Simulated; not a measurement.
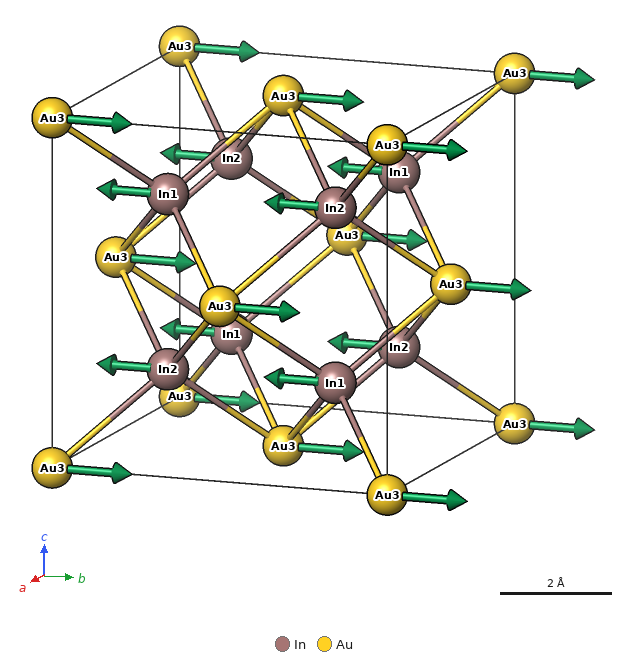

One vibrational mode of a crystal of In2Au at the zone centre. The green arrows are the displacements of the atoms (eigenvector over the root of the mass), of arbitrary overall length and sign. A ball-and-stick model of the conventional cell (4 times the calculation's cell), seen slightly off an axis. Lengths and directions refer to the drawn axes.

Computed with an electronic-structure code, DFT LDA, scalar-relativistic, plane waves, PAW. Set-up: plane-wave cutoff 420 eV; k-point mesh 12 × 12 × 12; occupations fermi dirac; smearing width 0.15 eV; no spin polarisation.

The frequencies depend somewhat on the k-mesh and the smearing.

Q: What mode is this, and where does it lie in the spectrum?

A: This is the T₁u mode (triply degenerate; one member of the set is drawn) at 126 cm⁻¹, the highest optical level, infrared-active by symmetry. The Au sublattice moves against the In sublattice, along b; the kinetic energy is shared as Au 54 %, In 46 %. In this calculation the crystal has no gap, so free carriers would screen its infrared response.

A run of the LDA phonon calculation behind this took 74 s on one thread of Arm Neoverse V2, with a peak memory of 1.2 GiB. Launch command: `dft run input.yaml --threads 1 --pin off --max-ram 3072MiB --backend cpu --events-out ev --progress --plain --runs-dir out`. The host was shared, so the time is rough. The program was a development build.
